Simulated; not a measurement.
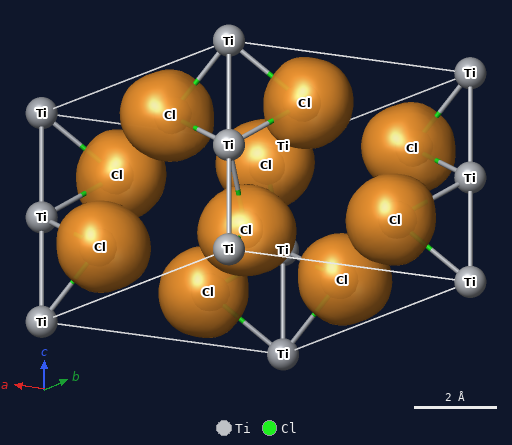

The picture shows: TiCl₃. Isosurface of the ELF at 0.75 (orange), seen at an oblique angle. Only the valence region is drawn (cores and ρ < 0.01 e/Å³ removed). Sticks mark near contacts.

Space group P6₃/mcm; spin-polarised.

Method: DFT PBE+D3(BJ), scalar-relativistic, plane waves, PAW.

Core electrons are frozen (PAW), and the valence fields are smoothed inside the atomic spheres.

```
Ti Cl
1.0
     6.21106    0.00000    0.00000
    -3.10553    5.37893    0.00000
     0.00000    0.00000    5.65130
Ti Cl
2 6
Direct
  0.00000 0.00000 0.00000
  0.00000 0.00000 0.50000
  0.31275 0.00000 0.25000
  0.31275 0.31275 0.75000
  0.00000 0.31275 0.25000
  0.68725 0.00000 0.75000
  0.68725 0.68725 0.25000
  0.00000 0.68725 0.75000
```

> Describe the localisation domains.

At this value the surface marks out six regions wrapped around Cl (the valence shell of each), counted in one cell of 8 atoms. Regions shared between cells count once. Along the contacts the grid gives the following. Ti–Cl (2.40 Å): the ELF peaks at about 0.85 in the valence shell of Cl, 0.8 Å from its nucleus, and is about 0.40 at the midpoint. Ti–Ti (2.83 Å): the ELF is about 0.30 at the midpoint; no shared electron pair shows on this line.

Run time: a run of the PBE+D3(BJ) cell relaxation behind this (8 atoms in its input) needed 2.1 min on 2 threads of AMD EPYC (Zen 3), with a peak memory of 0.73 GiB. The command was `dft run input.yaml --threads 2 --pin off --max-ram 5120MiB --backend cpu --events-out ev --progress --plain --runs-dir out`. The host was shared, and the program was a development build.
